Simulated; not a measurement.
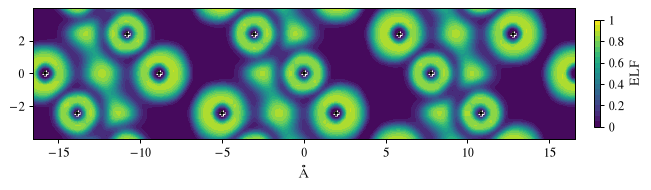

The electron localisation function on a plane through atoms (crosses mark nuclei in the plane).

These are results of DFT, LDA, PAW with the program's default frozen-core files, scalar-relativistic, not measurements.

Candidates:
A. TiPt, a = 3.19 Å, b = 3.19 Å, c = 3.19 Å, α = 90.00°, β = 90.00°, γ = 90.00°. Space group Pm-3m; computed pressure about −10 GPa in this cell; spin-polarised.
B. LaBr, a = 4.20 Å, b = 4.20 Å, c = 32.43 Å, α = 90.00°, β = 90.00°, γ = 120.00°. Space group R-3m; a cell that goes back to a database of computed crystals (as listed there, or changed since), not necessarily the ambient phase; not relaxed (largest force 0.6 eV/Å); computed pressure about −4 GPa in this cell; spin-polarised.
C. YNiC2, a = 3.51 Å, b = 4.36 Å, c = 5.82 Å, α = 90.00°, β = 90.00°, γ = 90.00°. Space group Amm2; a cell that goes back to a database of computed crystals (as listed there, or changed since), not necessarily the ambient phase; not relaxed (largest force 1.2 eV/Å); computed pressure about 9 GPa in this cell; computed without spin polarisation.

**Which candidate gave the map?**

Candidate B: LaBr on the (110) plane of the conventional cell, which holds La and Br. La–Br (3.12 Å): the ELF is about 0.20 at the midpoint; no shared electron pair shows on this line.

Timing: 3 timed runs behind this (inputs of 2 to 4 atoms) needed 5.6 to 83 s of wall time each, on 1 to 2 threads of Arm Neoverse V1 or Arm Neoverse V2. Launch command of the longest: `dft run input.yaml --threads 2 --pin off --max-ram 6144MiB --backend cpu --events-out ev --progress --plain --runs-dir out`. The hosts were shared with other jobs. The program was a development build.
